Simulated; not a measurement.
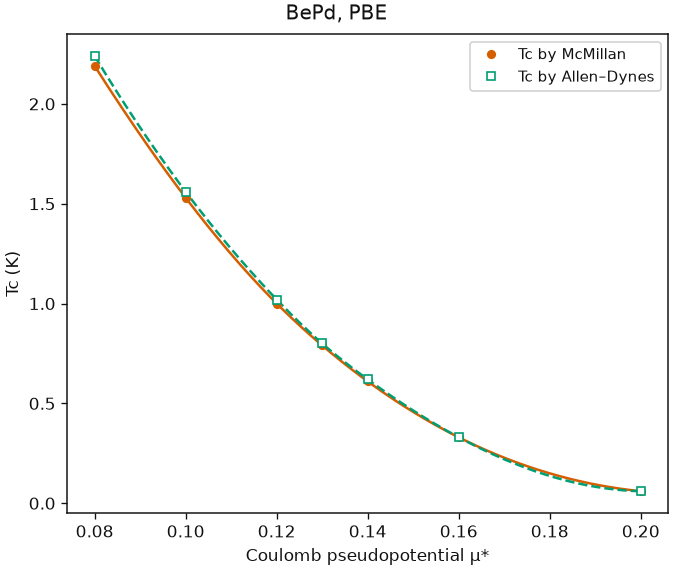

The figure shows the Tc by McMillan and Tc by Allen–Dynes against Coulomb pseudopotential μ* for BePd, space group Pm-3m (No. 221).

The given structure:
```xyz
2
Lattice="2.8299 0.0000 0.0000 0.0000 2.8299 0.0000 0.0000 0.0000 2.8299" Properties=species:S:1:pos:R:3 pbc="T T T"
Be    0.0000    0.0000    0.0000
Pd    1.4150    1.4150    1.4150
```

Method: plane-wave density functional theory, PAW datasets, Methfessel-Paxton smearing 0.2 eV: electron-phonon coupling from a displaced supercell and closed forms of the transition temperature against the Coulomb pseudopotential; spin fluctuations left out. Level: PBE, no spin polarisation.

- PAW set: soft_2
- wave cutoff: 420 eV
- k mesh: 12×12×12
- supercell: (2, 2, 2)
- fine mesh: 24×24×24

Read off the course of the Tc by McMillan.

It falls from 2.19 K at Coulomb pseudopotential μ* 0.08 to 0.06 K at 0.20.

What does the Tc by Allen–Dynes do across the range?

It falls from 2.24 K at Coulomb pseudopotential μ* 0.08 to 0.06 K at 0.20.

What does the calculation give for the electron-phonon coupling λ?

0.441.

Note: not converged in the fine mesh; small supercell, couplings not converged in it.

Cost: the PBE phonon run behind this took 37 s of wall time on 8 threads of AMD EPYC 7R43 (Zen 3), with a peak memory of 1.4 GiB. Launch command: `dft run input.yaml --threads 8 --pin off --max-ram 15360MiB --backend cpu --events-out ev --progress --plain --runs-dir out`. The host was shared with other jobs. The program was a development build.
